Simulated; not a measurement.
Run report: Rb2Mn3S4, molecular dynamics

System: Rb2Mn3S4 (Ibam, 18 atoms in the cell).
Method: DFT PBE, scalar-relativistic, plane waves, PAW.

The structure derives from a Materials Project entry. It belongs to a series of runs on one base structure; here: dynamics from the start.

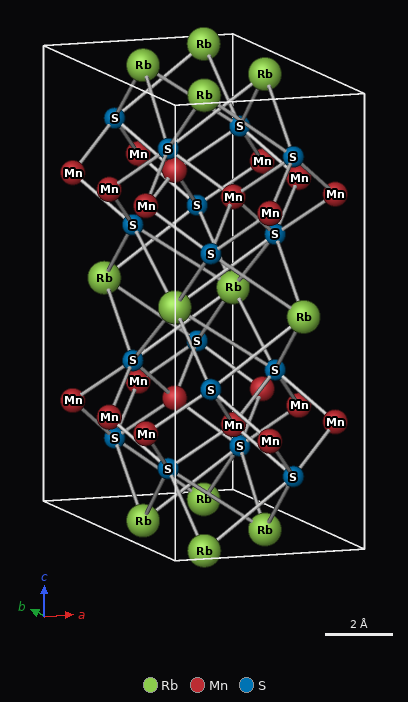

Fig. 1: The structure as given in the input (ball-and-stick view of the cell 2 times as large as that of the calculation, set on its symmetry axes, seen slightly off an axis). An atom can appear more than once, as a periodic image.

### Input file
```yaml
accuracy: low
crystal:
  lattice:
    - [-3.033698, 5.726444, 6.942118]
    - [3.033698, -5.726444, 6.942118]
    - [3.033698, 5.726444, -6.942118]
  atoms:
    - { symbol: Rb, position: [0.6204489, 0.2622669, 0.8827158] }
    - { symbol: Rb, position: [0.3795511, 0.7377331, 0.1172842] }
    - { symbol: Rb, position: [0.1204489, 0.2377331, 0.358182] }
    - { symbol: Rb, position: [0.8795511, 0.7622669, 0.641818] }
    - { symbol: Mn, position: [0.75, 0.25, 0.5], spin: 3.5 }
    - { symbol: Mn, position: [0.25, 0.75, 0.5], spin: 3.5 }
    - { symbol: Mn, position: [0.9725966, 0.75, 0.2225966], spin: 3.5 }
    - { symbol: Mn, position: [0.5274034, 0.75, 0.7774034], spin: 3.5 }
    - { symbol: Mn, position: [0.0274034, 0.25, 0.7774034], spin: 3.5 }
    - { symbol: Mn, position: [0.4725966, 0.25, 0.2225966], spin: 3.5 }
    - { symbol: S, position: [0.0144569, 0.431012, 0.1477096] }
    - { symbol: S, position: [0.2833024, 0.8667472, 0.8522904] }
    - { symbol: S, position: [0.2166976, 0.068988, 0.5834448] }
    - { symbol: S, position: [0.4855431, 0.6332527, 0.4165552] }
    - { symbol: S, position: [0.9855431, 0.568988, 0.8522904] }
    - { symbol: S, position: [0.7166976, 0.1332528, 0.1477096] }
    - { symbol: S, position: [0.7833024, 0.931012, 0.4165552] }
    - { symbol: S, position: [0.5144569, 0.3667472, 0.5834448] }
magnetization:
  spin_polarized: true
basis:
  ecutwfc: 420.0
kpoints:
  mp_grid: { grid: [1, 2, 2] }
hamiltonian:
  xc: pbe
scf:
  occupations: { method: fermi_dirac, width: 0.05 }
  lower_state_search: "off"
md:
  timestep: 3.0
  n_steps: 400
  ensemble: npt_langevin
  temperature: 900.0
  initial_velocities: maxwell_boltzmann
  seed: 16462
  friction: 0.05
  pressure: 20.0
  fix_cell: [angles]
```

Machine: 2 threads of Arm Neoverse V2, 24 GiB of memory available, shared host.

Command:
```bash
dft run input.yaml --threads 2 --pin off --max-ram 5120MiB --backend cpu --events-out ev --progress --plain --runs-dir out
```

### Log
```
Error: invalid value for `md.fix_cell`: [angles] moves the lengths of a cell of three orthogonal vectors, or of a hexagonal pair and its axis, to one part in 10,000 — type the conventional cell (crystal.reduce_to_primitive: false), its vectors to more digits where they are rounded, or move the angles too (md.fix_cell: [])
```

### Outcome

| quantity | value |
| --- | --- |
| outcome | refused by the program |
| space group of the start (tolerance 0.01 Å) | Ibam (72) |

### Diagnosis

The program refused the input: “invalid value for `md.fix_cell`: [angles] moves the lengths of a cell of three orthogonal vectors, or of a hexagonal pair and its axis, to one part in 10,000 — type the conventional cell (crystal.reduce_to_primitive: false), its vectors to more digits where they are rounded, or move the angles too (md.fix_cell: [])” The input asks for low accuracy.

The PBE dynamics run behind this (18 atoms in its input) lasted 0.05 s of wall time on 2 threads of Arm Neoverse V2. The machine was shared, and the program was a development build.
